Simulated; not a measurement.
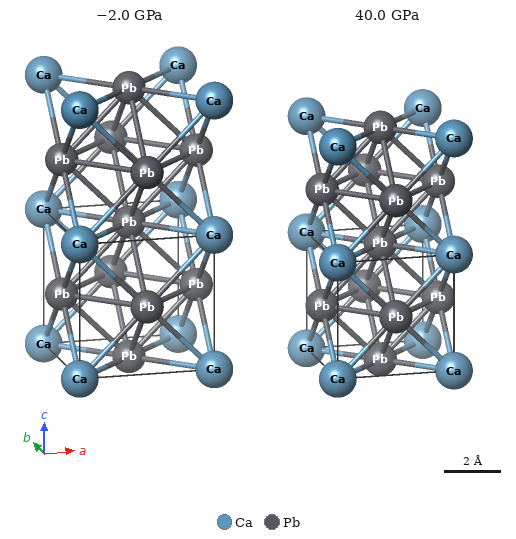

Crystalline CaPb₃ (set up in Pm-3m), relaxed (cell and atoms) at several target pressures. The picture shows the first and the last member. Style: ball-and-stick. Shown: the cell of the calculation, repeated 1 × 1 × 2 with one cell outlined, slightly off an axis.

Computed with an electronic-structure code: DFT r2SCAN, scalar-relativistic, plane waves, PAW. Settings: plane-wave cutoff 500 eV; k-point mesh 10 × 10 × 10; occupations gaussian; smearing width 0.1 eV; no spin polarisation; cell and atoms relaxed; force threshold 0.008 eV/Å.

```csv
pressure (GPa),volume (Å³/atom),a (Å)
−2.0,31.232,4.999
0.0,29.665,4.914
2.0,?,?
5.0,26.991,4.762
10.0,25.214,4.655
20.0,22.843,4.504
40.0,20.124,4.318
```

Question: One row is withheld. What does the calculation give there?

Answer: Murnaghan's form V = V₀(1 + B′P/B₀)^(−1/B′), with V₀ = 29.665 Å³ from the row at zero pressure, fits the other rows with B₀ = 43.6 GPa and B′ = 3.95 (largest miss 0.027 Å³). At 2.0 GPa it gives 29.665 × (1 + 3.95 × 2.0/43.6)^(−1/3.95) = 28.440 Å³ per atom. The calculation gives 28.436 Å³/atom (a = 4.845 Å). The estimate is 0.004 Å³/atom too high. From the first member to the last: Ca–Pb 3.535 → 3.053 Å, Pb–Pb 3.535 → 3.053 Å.

The whole series:

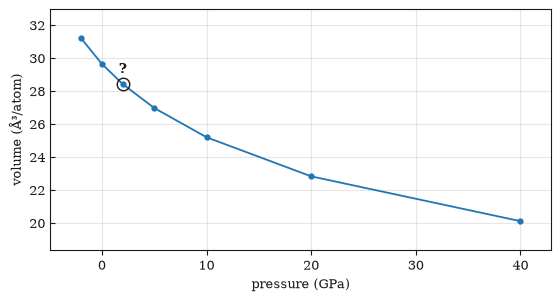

Whether another phase lies lower wasn't checked.

Run times: 7 of the runs behind this (inputs of 4 atoms) needed 79 s to 1.7 min of wall time each (median 88 s), on one thread of Intel Xeon Platinum 8259CL (Skylake/Cascade Lake). Of these: r2SCAN cell relaxation, 91 s. Launch command: `dft run input.yaml --threads 1 --pin off --max-ram 2560MiB --backend cpu --events-out ev --progress --plain --runs-dir out`. The hosts were shared with other jobs. The program was a development build.
